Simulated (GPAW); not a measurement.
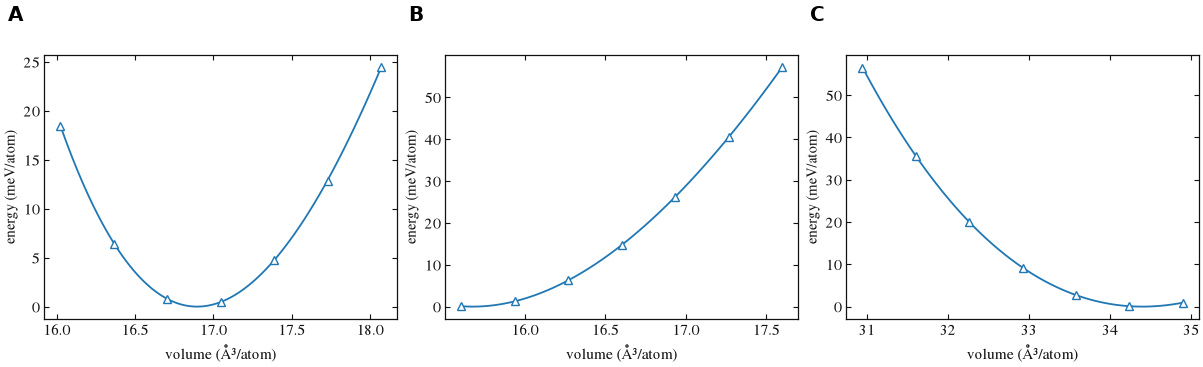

Each panel shows the energy against volume for one of these solids: Ag, Fm-3m (No. 225); Al, Fm-3m (No. 225); CdTe, F-43m (No. 216).

Calculation (GPAW 26.7.0): PAW DFT in plane waves, on a grid or in atomic orbitals, no spin polarisation; energies at scaled volumes of the given cell, shape and fractions fixed, counted from the fit's minimum, third-order Birch-Murnaghan fit. Level: r2SCAN with D3(BJ).

Which panel belongs to which solid?

A is Ag (energy from 0.52 meV/atom to 24.43 meV/atom, V0 16.9 Å³/atom, B0 114 GPa); B is Al (energy from 0.09 meV/atom to 57.13 meV/atom, V0 15.68 Å³/atom, B0 95.1 GPa); C is CdTe (energy from 0.11 meV/atom to 56.50 meV/atom, V0 34.4 Å³/atom, B0 42.8 GPa).

For Ag, limits of the calculation: the fit and the printed pressures don't fully agree, or the minimum lies near the end of the range.

For Al, limits of the calculation: the fit and the printed pressures don't fully agree, or the minimum lies near the end of the range.

For CdTe, limits of the calculation: the fit and the printed pressures don't fully agree, or the minimum lies near the end of the range.

Timing: 3 timed runs behind this (r2SCAN+D3(BJ) equation of state) took 67 s to 6 min of wall time each, on one thread of various AMD EPYC and Intel Xeon processors. The hosts were shared, so the times are rough.
